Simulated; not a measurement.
Take the following structure.

```cif
data_structure
_symmetry_space_group_name_H-M 'P 1'
_symmetry_Int_Tables_number 1
_cell_length_a 3.3843
_cell_length_b 3.3843
_cell_length_c 17.3993
_cell_angle_alpha 90.000
_cell_angle_beta 90.000
_cell_angle_gamma 120.000
_cell_volume 172.59
loop_
_atom_site_label
_atom_site_type_symbol
_atom_site_fract_x
_atom_site_fract_y
_atom_site_fract_z
_atom_site_occupancy
Ni1 Ni 0.00000 0.00000 0.00000 1
Cl1 Cl 0.00000 0.00000 0.25643 1
Cl2 Cl 0.66667 0.33333 0.07691 1
Ni2 Ni 0.66667 0.33333 0.33333 1
Cl3 Cl 0.66667 0.33333 0.58976 1
Cl4 Cl 0.33333 0.66667 0.41024 1
Ni3 Ni 0.33333 0.66667 0.66667 1
Cl5 Cl 0.33333 0.66667 0.92309 1
Cl6 Cl 0.00000 0.00000 0.74357 1
```

### Before looking at a picture, describe the arrangement of atoms.

Chemical formula NiCl$_{2}$. It is rhombohedral (trigonal R), space group R-3m (No. 166). It belongs to the family called cadmium chloride (CdCl₂) type. The cell has 9 atoms, namely 3 Ni, 6 Cl. About every Ni there are six Cl in an octahedral arrangement at 2.37 Å. Cl bonds to three Ni in a trigonal pyramidal arrangement at 2.37 Å. The bonds build NiCl2 layers parallel to (001).

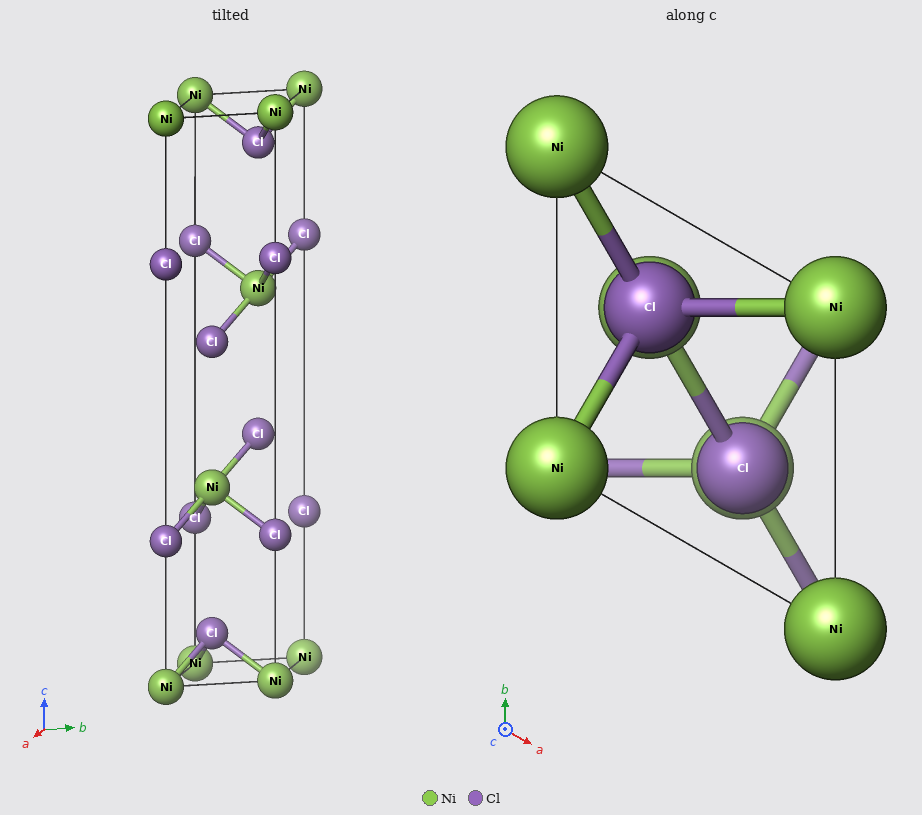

Structure drawing (ball-and-stick), viewed slightly off an axis and along the c axis. The conventional unit cell is outlined; an atom on or near a face, edge or corner is repeated at each equivalent position.

Its origin is a structure as deposited in the Crystallography Open Database. It was relaxed with DFT PBE+D3(BJ), scalar-relativistic, plane waves, PAW under a constraint or pressure on the cell, so some stress remains.

Run time: the PBE+D3(BJ) cell relaxation behind this (9 atoms in its input) took 96 s of wall time on one thread (processor not recorded). Launch command: `dft run input.yaml --threads 1 --pin off --max-ram 1331MiB --backend cpu --events-out ev --progress --plain --runs-dir out`. The program was a development build.
